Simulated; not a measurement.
**BaSnO3: density, localisation and related maps**

Input

```
crystal:
  lattice:
    - [4.1757731368, 0.0, 0.0]
    - [0.0, 4.1757731368, 0.0]
    - [0.0, 0.0, 4.1757731368]
  atoms:
    - { symbol: Ba, position: [0.5, 0.5, 0.5] }
    - { symbol: Sn, position: [0.0, 0.0, 0.0] }
    - { symbol: O, position: [0.0, 0.5, 0.0] }
    - { symbol: O, position: [0.0, 0.0, 0.5] }
    - { symbol: O, position: [0.5, 0.0, 0.0] }
basis:
  ecutwfc: 420
kpoints:
  mp_grid: { grid: [8, 8, 8] }
hamiltonian:
  xc: pbe
scf:
  occupations: { method: gaussian, width: 0.02 }
output:
  forces: true
  stress: true
  eigenvalues: true
  write_density: true
  write_potential: true
  elf: true
  volumetric_format: npy
relax:
  adjacent_minimum: "off"
  f_tol: 0.005
  max_steps: 80
  cell: { stress_tol: 0.05 }
```

Run with:

```sh
dft run input.yaml --threads 8 --pin off --max-ram 14336MiB --backend cpu --events-out ev --progress --plain --runs-dir out
```

Below, planes, directions and counts refer to the conventional cell (a = 4.18 Å, b = 4.18 Å, c = 4.18 Å, α = 90.00°, β = 90.00°, γ = 90.00°).

The fields are those of the relaxed geometry.

Space group Pm-3m; a structure from a database of computed crystals, not necessarily the ambient phase.

Theory: DFT PBE, scalar-relativistic, plane waves, PAW.

The density is the valence pseudo-density of a PAW calculation; it isn't the true density close to the nuclei.

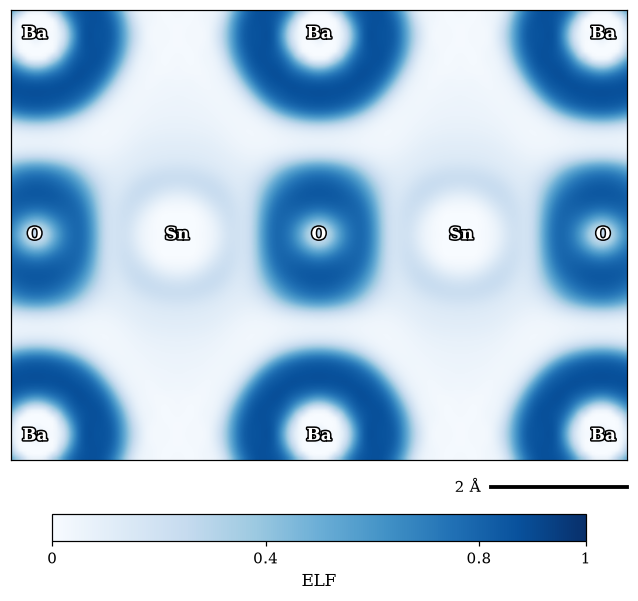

Figure 1. ELF on the (101) plane of the conventional cell.

What do the fields say about this system?

Answer. Atoms in the plane: Ba, Sn and O. Sn–O (2.09 Å): the ELF peaks at about 0.80 in the valence shell of O, 0.6 Å from its nucleus, and is about 0.20 at the midpoint: no localised pair shows between them. Ba–O (2.95 Å): the ELF is about 0.10 at the midpoint (a closed-shell, largely ionic contact). The features right at Ba lie inside the PAW spheres, where the map follows smoothed inner orbitals and isn't to be read closely.

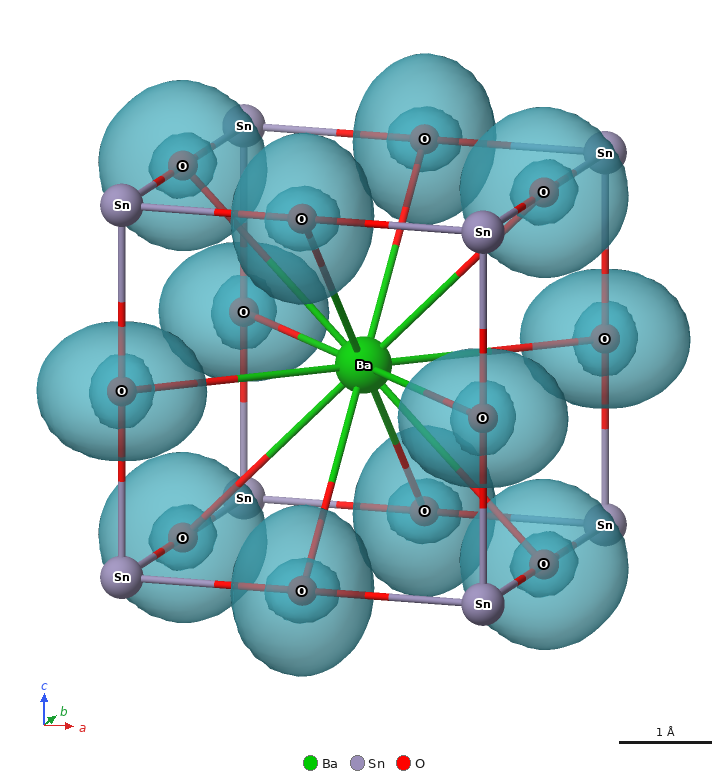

Figure 2. Isosurface of the ELF at 0.7 (cyan), seen slightly off an axis. Core shells and regions of very low density are left out. Sticks mark near contacts.

Describe the localisation domains.

Answer. At this value the surface marks out three regions wrapped around O (the valence shell of each), counted in one cell of 5 atoms. Regions shared between cells count once.

Does the calculation give a band gap?

Answer. It is gapped, with a Kohn–Sham gap of 0.48 eV on the k-point mesh, an upper bound to the gap of this method.

The PBE cell relaxation behind this (5 atoms in its input) took 1.9 s (wall time) on 8 threads of Arm Neoverse V1, with a peak memory of 0.5 GiB. The host was shared, so the time is rough. The program was a development build.
